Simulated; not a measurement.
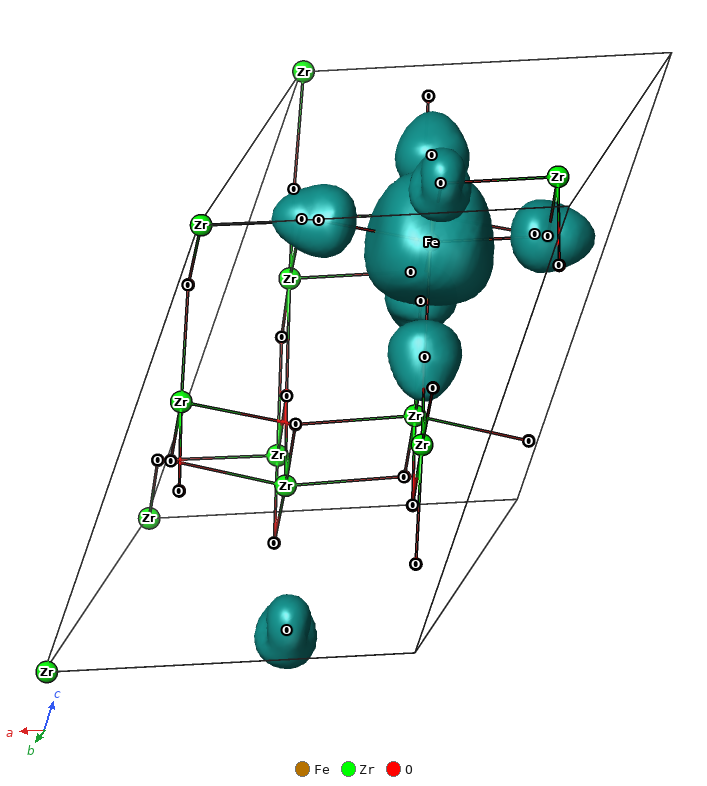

The picture shows: Zr$_{9}$FeO$_{20}$ (cell charge −1, with a compensating background) (cell with a defect). Isosurfaces of the spin density at +0.03 (teal) and −0.03 e/Å³ (pink), seen at an oblique angle. Sticks mark near contacts.

Spin-polarised.

All numbers below come from DFT PBE, scalar-relativistic, plane waves, PAW.

```
Fe Zr O
1.0
    -2.01560   -6.04680   -5.38020
     6.04680   -2.01560    5.38020
    -6.04680    2.01560    5.38020
Fe Zr O
1 9 20
Cartesian
  -2.0087 -2.0161 5.3849
  1.9729 -2.0337 5.3887
  -2.0263 -5.9978 5.3793
  0.0567 -4.0140 0.0084
  -4.0066 -4.0813 -0.0010
  -3.9883 -2.0317 2.7208
  -0.0290 -2.0006 2.7209
  -2.0241 -0.0363 8.0473
  -1.9931 -3.9960 -2.7131
  0.0069 -6.0474 2.6940
  -2.0086 -2.0159 3.2261
  2.0041 -2.0159 3.2274
  -2.0152 -6.0389 3.2084
  -6.0214 -2.0161 3.2274
  2.0292 -6.0557 3.2084
  -4.0241 -4.0501 2.1600
  0.0156 -4.0251 2.1793
  4.0382 -4.0317 2.1619
  -2.0088 -6.0289 -3.2201
  -4.0331 -0.0072 2.1792
  -3.9942 -2.0174 4.8800
  -0.0231 -2.0146 4.8801
  4.0236 -2.0250 4.8529
  -1.9939 -4.0229 -0.5273
  -6.0398 -4.0318 -0.5284
  -4.0153 -2.0308 0.5348
  -0.0020 -2.0014 0.5349
  -2.0099 -0.0307 5.8878
  -2.0071 -4.0016 5.8879
  0.0070 -6.0473 0.5360
```

Where is the spin, and how is it ordered?

Answer. The largest spin moments sit on Fe: +3.8 μB in one cell of 30 atoms, with smaller moments on other sites: O (up to +0.11 μB): a single local moment. The cell of the calculation (30 atoms) carries 5.0 μB of net spin moment. Only one sign reaches the isovalue.

Cost: the PBE relaxation behind this (30 atoms in its input) took 2.8 min of wall time on 4 threads of Intel Xeon Platinum 8488C (Sapphire Rapids), with a peak memory of 1.8 GiB. Launch command: `dft run input.yaml --threads 4 --pin off --max-ram 10240MiB --backend cpu --events-out ev --progress --plain --runs-dir out`. The host was shared with other jobs. The program was a development build.
